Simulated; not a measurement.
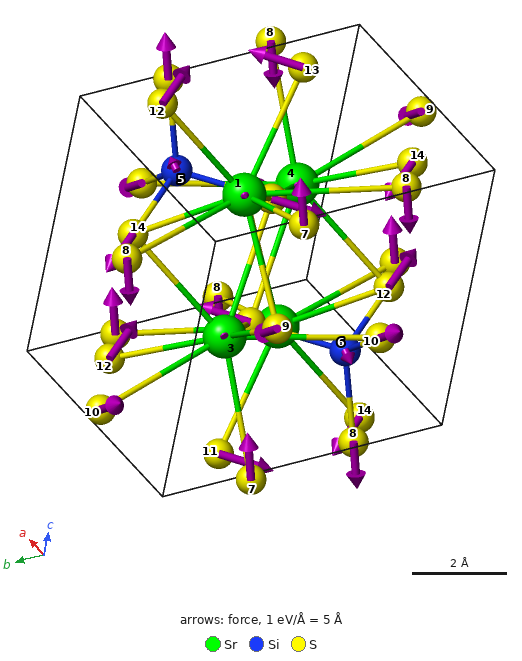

Starting geometry of a crystal of Sr2SiS4 (built on the database structure type) with the computed forces as purple arrows. A ball-and-stick model of the cell of the calculation, seen from a free direction.

Level of theory: DFT, PBE, plane waves, PAW.

Input
```yaml
crystal:
  lattice:
    - [6.6087392105, 0.0, 0.0]
    - [0.0, 6.65954238, 0.0]
    - [-2.5827482587, 0.0, 7.848229828]
  atoms:
    - { symbol: Sr, position: [0.2836712, 0.75, 0.95180912] }
    - { symbol: Sr, position: [0.7163288, 0.25, 0.04819088] }
    - { symbol: Sr, position: [0.2248299, 0.75, 0.42926377] }
    - { symbol: Sr, position: [0.7751701, 0.25, 0.57073623] }
    - { symbol: Si, position: [0.72130103, 0.75, 0.7968462] }
    - { symbol: Si, position: [0.27869897, 0.25, 0.2031538] }
    - { symbol: S, position: [0.88645343, 0.75, 0.06157594] }
    - { symbol: S, position: [0.11354657, 0.25, 0.93842406] }
    - { symbol: S, position: [0.91690048, 0.75, 0.63566798] }
    - { symbol: S, position: [0.08309952, 0.25, 0.36433202] }
    - { symbol: S, position: [0.51038414, 0.50196672, 0.7372482] }
    - { symbol: S, position: [0.48961586, 0.00196672, 0.2627518] }
    - { symbol: S, position: [0.48961586, 0.49803328, 0.2627518] }
    - { symbol: S, position: [0.51038414, 0.99803328, 0.7372482] }
kpoints:
  mp_grid: { grid: [4, 4, 4] }
hamiltonian:
  xc: pbe
scf:
  occupations: { method: fermi_dirac, width: 0.02 }
relax:
  f_tol: 0.005
  cell: {}
output:
  write_density: true
  write_potential: true
  elf: true
  volumetric_format: npy
```

Is this structure relaxed? If not, where do the atoms go?

Answer. It isn't relaxed: the largest force vector, on S atoms, is 0.25 eV/Å. The final displacements have little in common with the starting forces (cosine between the two patterns 0.25). The largest moves relative to the cell, 0.031 Å, are those of Sr3 and Sr4. Sr4 goes along [−2 0 −1]. Largest moves by element: Sr 0.031 Å, Si 0.016 Å, S 0.016 Å. Cell: a 6.609 → 6.649 Å (+0.6 %), b 6.660 → 6.694 Å (+0.5 %), c 8.262 → 8.289 Å (+0.3 %), β 108.2° → 108.0°. Volume +1.6 %. Near-neighbour distances that change, for instance: Sr3–S7 3.160 → 3.189 Å, Sr3–S10 3.455 → 3.484 Å, Sr1–S8 3.505 → 3.524 Å, Si5–S11 2.118 → 2.135 Å. The space group stays P2_1/m (No. 11). The energy falls by 1.6 meV per atom in 6 accepted moves (7 points after the start). The largest force component goes from 0.22 to 0.002 eV/Å. The pressure goes from 0.99 to 0.00 GPa. At 1 point the geometry stayed and the basis and grid were re-selected for the new cell (energy shift of less than 0.05 meV per atom at most each time). Cost: 56 s on 1 × NVIDIA H100 80GB HBM3 with 2 threads of AMD EPYC 7R13 Processor (Zen 3) (shared host), peak memory 1.2 GiB.
